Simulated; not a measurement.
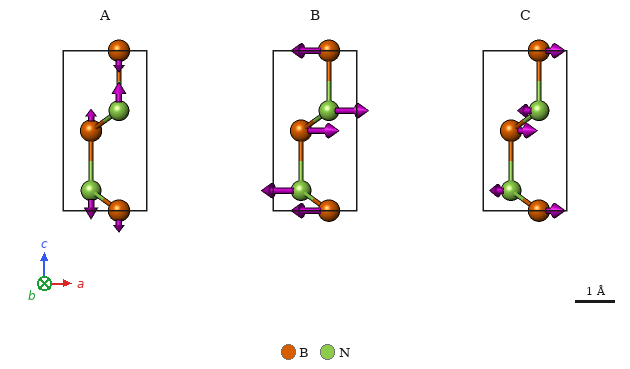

Modes of a crystal of BN relaxed at 5 GPa, space group P6₃mc (No. 186), at the zone centre (one member of each degenerate set). Displacements are drawn as purple arrows; their common scale and sign are arbitrary. A ball-and-stick model of the cell of the calculation, seen along the b axis.

Theory: DFT PBE, scalar-relativistic, plane waves, PAW.

Frequencies are those without the non-analytic (LO–TO) term.

Q: Which are infrared-active and which Raman-active?

A: A is B₁, silent by symmetry (neither infrared- nor Raman-active) (968 cm⁻¹). B is E₂, Raman-active by symmetry (473 cm⁻¹). C is E₁, infrared- and Raman-active by symmetry (1057 cm⁻¹).

Run time: the PBE phonon run behind this needed 70 s (wall time) on one thread of AMD EPYC 7R43 (Zen 3), with a peak memory of 0.66 GiB. The host was shared with other jobs. The program was a development build.
